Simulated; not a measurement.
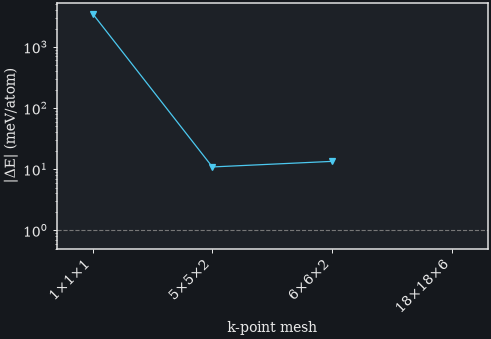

Scan of the k-point mesh.
System: C (Fmmm, 4 atoms in the cell).
Method: DFT LDA, scalar-relativistic, plane waves, PAW; cutoff 420 eV, Fermi–Dirac smearing of 0.15 eV.
ΔE is the free energy less its value at the densest setting, 18×18×6.
Dashed lines or grey bands mark the tolerance: 1 meV/atom.

From which setting is the free energy converged to 1 meV/atom?

The free energy at the last setting but one, 6×6×2, is still more than 1 meV/atom from the densest setting's value, so the scan doesn't show it converged. It is off by 3500 meV/atom at 1×1×1, 11 meV/atom at 5×5×2 and 13 meV/atom at 6×6×2 (always above it). The system is metallic at this level, and the Fermi surface makes the k-point sum converge slowly and unevenly.

Run times: 4 timed runs behind this (LDA phonon) took 0.63 to 49 s of wall time each, on one thread of Arm Neoverse V1. The hosts were shared, so the times are rough. The program was a development build.
